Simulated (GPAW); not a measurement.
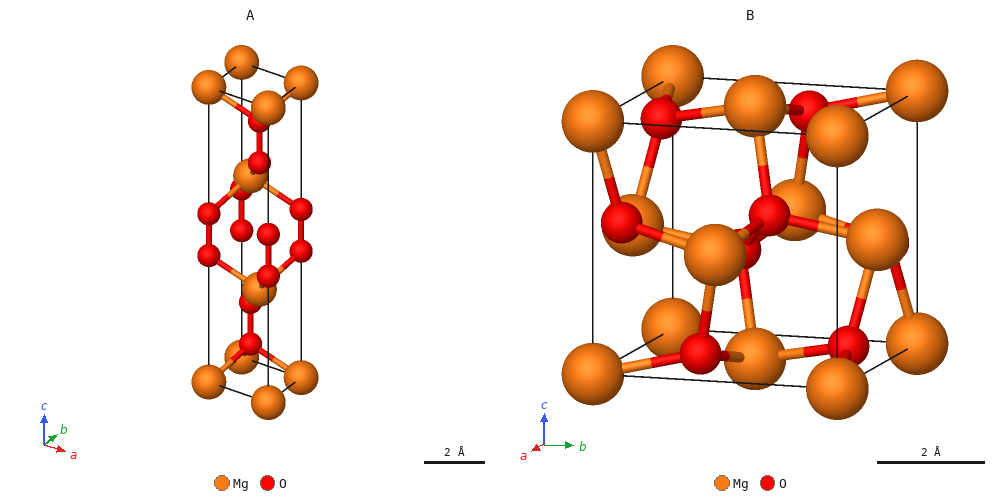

Two structures of MgO2, each relaxed (cell and atoms) at zero pressure; conventional cells in solid outline, small ones repeated, each panel with its own scale. Alike in all runs: GPAW 26.7.0; functional PBEsol; dispersion D3(BJ)+ATM; potentials PAW data sets generated in the run's folder for this functional; cutoff 800 eV; occupations fermi-dirac, width 0.05 eV; no spin polarisation; no spin-orbit coupling.

Give the type and space group of each panel.

A: 9 atoms a cell on a rhombohedral (trigonal R) lattice, R-3m; B: pyrite, Pa-3.

Which of these is lowest in energy, and how far above it do the others lie?

B, then A (+82 meV/atom), static energies at zero smearing.

Collect the results in a table.

| panel | space group | E − E(lowest) (meV/atom) | volume (Å³/atom) | gap (eV) |
| --- | --- | --- | --- | --- |
| B | Pa-3 | 0 | 9.3 | 4.02 |
| A | R-3m | 82 | 9.9 | 2.66 |

The starts are database entries or structure types tried for this composition, and the most stable form need not be among them. Gaps are the least found among the computed k-points; where the band edges lie elsewhere, the true gap is smaller, at times by an eV.

Caveat: the grids may change between steps; semilocal functionals give gaps below the measured ones.

Of two timed runs behind this (inputs of 3 to 12 atoms), the shorter needed 6.2 min of wall time and the longer 8.1 min, on one thread of Arm Neoverse V1. The hosts were shared with other jobs.
